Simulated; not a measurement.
Consider CsClO3.

Space group Pmn2_1; not relaxed (largest force 0.8 eV/Å); the calculation finds a residual pressure of about −3 GPa at this fixed cell. The cell comes from a database of computed structures, not from a measurement.

Input file:

```
crystal:
  lattice:
    - [6.573452, 0.0, 0.0]
    - [0.0, 4.726173, 0.0]
    - [0.0, 0.0, 6.812806]
  atoms:
    - { symbol: Cs, position: [0.0, 0.002696, 0.511461] }
    - { symbol: Cs, position: [0.5, 0.997304, 0.011461] }
    - { symbol: Cl, position: [0.0, 0.469271, 0.970024] }
    - { symbol: Cl, position: [0.5, 0.530729, 0.470024] }
    - { symbol: O, position: [0.815716, 0.520356, 0.842633] }
    - { symbol: O, position: [0.184284, 0.520356, 0.842633] }
    - { symbol: O, position: [0.5, 0.843288, 0.520246] }
    - { symbol: O, position: [0.684284, 0.479644, 0.342633] }
    - { symbol: O, position: [0.315716, 0.479644, 0.342633] }
    - { symbol: O, position: [0.0, 0.156712, 0.020246] }
basis:
  ecutwfc: 500
  fft_grid_basis: typed
kpoints:
  mp_grid: { grid: [4, 6, 4] }
hamiltonian:
  xc: r2scan
  pseudopotentials: { kind: paw }
scf:
  occupations: { method: gaussian, width: 0.05 }
output:
  forces: true
  stress: true
  eigenvalues: true
  bader: true
  write_density: true
  volumetric_format: npy
  elf: true
```

Launched as:

```sh
dft run input.yaml --threads 2 --pin off --max-ram 4096MiB --backend cpu --events-out ev --progress --plain --runs-dir out
```

The picture shows the conventional cell (a = 6.57 Å, b = 4.73 Å, c = 6.81 Å, α = 90.00°, β = 90.00°, γ = 90.00°).

These are results of DFT r2SCAN, scalar-relativistic, plane waves, PAW, not measurements.

> How does the converged density differ from a superposition of free atoms?

Cl–O (1.51 Å): Δρ is +0.33 e/Å³ at the midpoint, with a peak of 0.36 e/Å³ 0.7 Å from O: bond charge of a polar bond. Cs–O (3.27 Å): Δρ is about zero at the midpoint, so little or no bond charge builds up halfway. Over the whole cell, outside the masked cores, the largest gain lies in the shortest Cl–O contact, between the masked cores, and the largest loss lies at the edge of the masked core of Cl. The rearranged charge, half the integral of |Δρ|, is about 0.28 e an atom. Bader charges: Cs +0.92, Cl +1.96 and O −0.96 e.

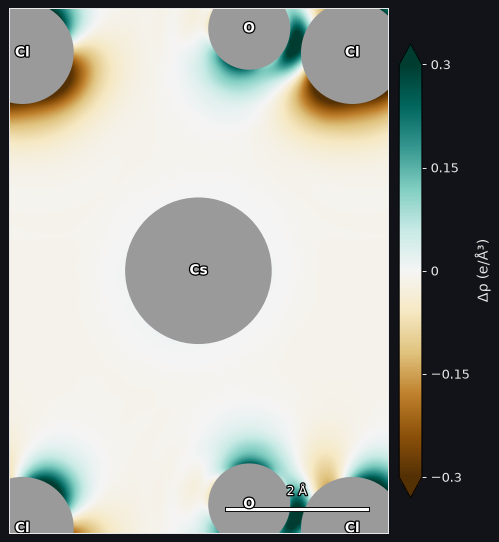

Computed deformation density: a map on the (100) plane of the conventional cell, with grey discs over the atomic cores.

Cores are masked to 1.0 Å (Cs), 0.7 Å (Cl) and 0.6 Å (O).

The plotted fields are those of the smooth pseudo-waves, so they aren't physical inside the PAW spheres.

Cost of the run: 2.3 min on 2 threads of Arm Neoverse N1, with other jobs on the host, peak memory 0.87 GiB.
